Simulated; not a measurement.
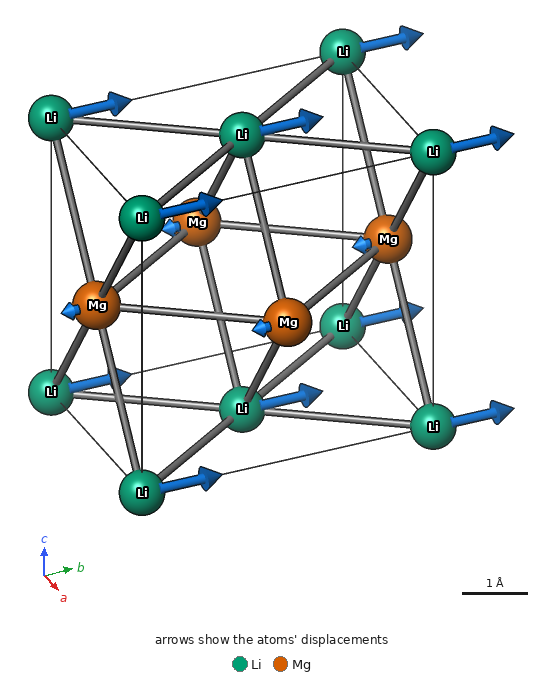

One vibrational mode of crystalline LiMg at the zone centre. The blue arrows give the relative displacements of the atoms. A ball-and-stick model of the conventional cell (2 times the calculation's cell), seen from a free direction. Lengths and directions refer to the drawn axes.

All numbers below come from DFT r2SCAN, scalar-relativistic, plane waves, PAW. Set-up: plane-wave cutoff 500 eV; k-point mesh 14 × 14 × 10; occupations fermi dirac; smearing width 0.15 eV; no spin polarisation.

The frequencies depend somewhat on the k-mesh and the smearing.

### Describe the mode and give its frequency.

This is the B₂u mode at 77 cm⁻¹, the lowest optical level, infrared-active by symmetry. The Li sublattice moves against the Mg sublattice, along b; the kinetic energy is shared as Li 78 %, Mg 22 %. In this calculation the crystal has no gap, so free carriers would screen its infrared response.

Cost: the r2SCAN phonon run behind this took 6.4 min (wall time) on one thread (processor not recorded). The program was a development build.
